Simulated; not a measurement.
The structure in question:

```xyz
4
Lattice="3.5708 0.0000 0.0000 -1.7854 3.0924 0.0000 0.0000 0.0000 5.3384" Properties=species:S:1:pos:R:3 pbc="T T T"
Mn    0.0000    0.0000    0.0000
Mn    0.0000    0.0000    2.6692
As    1.7854    1.0308    4.0038
As    0.0000    2.0616    1.3346
```

Describe what this structure looks like.

Answer. The material is MnAs. Space group: P6_3/mmc (No. 194). Lattice: primitive hexagonal. Type of structure: nickel arsenide (NiAs) type. The cell comprises 2 formula units: 2 Mn, 2 As. The polyhedra are MnAs6 octahedra; they share corners, edges and faces. The coordination shell of Mn holds six As in an octahedral arrangement at 2.46 Å. Each As atom has six Mn in a distorted trigonal prismatic arrangement at 2.46 Å around it. Some metal-metal contacts may not be counted. The bonds build a three-dimensional framework.

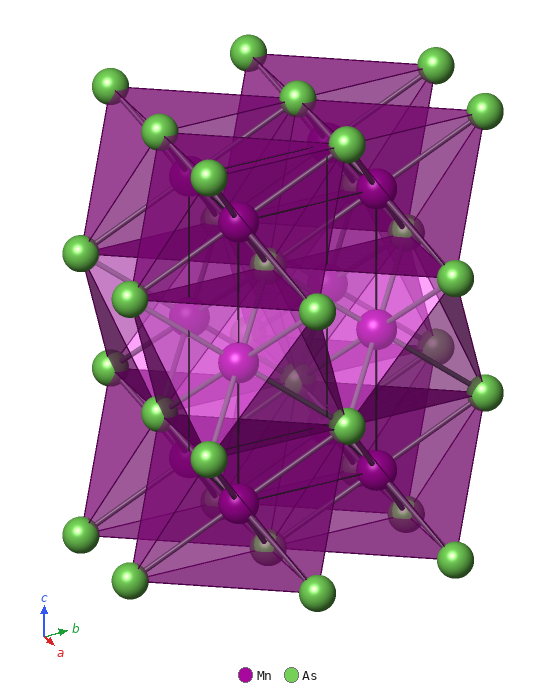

The image is a polyhedral drawing of a crystal, viewed slightly off an axis. The box is the conventional unit cell; atoms on or close to its faces, edges and corners are drawn wherever they repeat. A few atoms beyond the faces are included. Colours: manganese pink, arsenic green.

Origin of the cell: a structure listed in the Materials Project. Earlier steps of the study may have refined or changed the cell and positions. It went into a calculation with the program.

The PBEsol single point behind this (4 atoms in its input) took 1.7 min on one thread of Intel Xeon Platinum 8175M (Skylake/Cascade Lake), with a peak memory of 0.99 GiB. The command was `dft run input.yaml --threads 1 --pin off --max-ram 2560MiB --backend cpu --events-out ev --progress --plain --runs-dir out`. The host was shared, and the program was a development build.
